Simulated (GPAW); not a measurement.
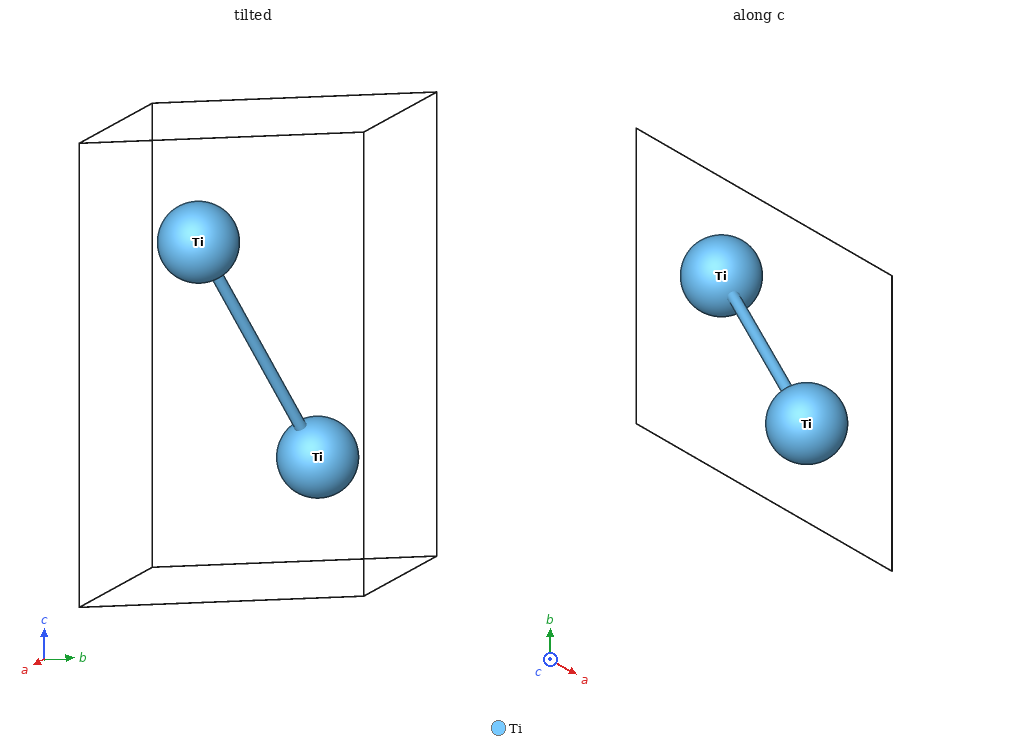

Ti, hexagonal close-packed (Mg type), space group P6₃/mmc (No. 194), a = 2.950 Å, b = 2.950 Å, c = 4.680 Å, α = 90.00°, β = 90.00°, γ = 120.00°. Drawn in the ball-and-stick manner and seen slightly off an axis and along the c axis. The parallelepiped is the conventional unit cell. This one geometry was run with four functionals. The cell is a structure as deposited in the Crystallography Open Database.

Alike in all runs: GPAW 26.7.0; potentials GPAW PAW data sets (gpaw-data 1.2.1); cutoff 600 eV; k mesh 7 × 7 × 4 on the run's cell of 2 atoms; occupations fermi-dirac, width 0.05 eV; no spin polarisation; no spin-orbit coupling. All runs are metallic. Three further levels, run on potentials with other valence shells, are left out.

| level | pressure (GPa) |
| --- | --- |
| r4SCAN | ? |
| TASK | 3.8 |
| M06-L | -2.1 |
| r2SCAN | -2.5 |

> What does r4SCAN give?

Pressure -2.7 GPa. That is the lowest pressure of all.

> Order the levels by the equilibrium volume that these pressures point to, smallest first.

r4SCAN (-2.7 GPa), r2SCAN (-2.5 GPa), M06-L (-2.1 GPa), TASK (3.8 GPa). A higher pressure at one volume points to a larger equilibrium volume, as long as the bulk moduli are alike; rows a few tenths of a GPa apart can't be told apart.

Caveat: rows whose functional differs from that of their potentials carry a shift in pressure and volume, which can reorder them.

Wall time of the runs with 2 atoms in the input: TASK band structure, 74 s; r4SCAN band structure, 93 s; r2SCAN band structure, 2.2 min; M06-L band structure, 8.8 min. They ran on one thread of Arm Neoverse V1 or Intel Xeon Platinum 8488C (Sapphire Rapids). The times give a sense of scale, and aren't a controlled comparison. The hosts were shared with other jobs, which can slow a run.
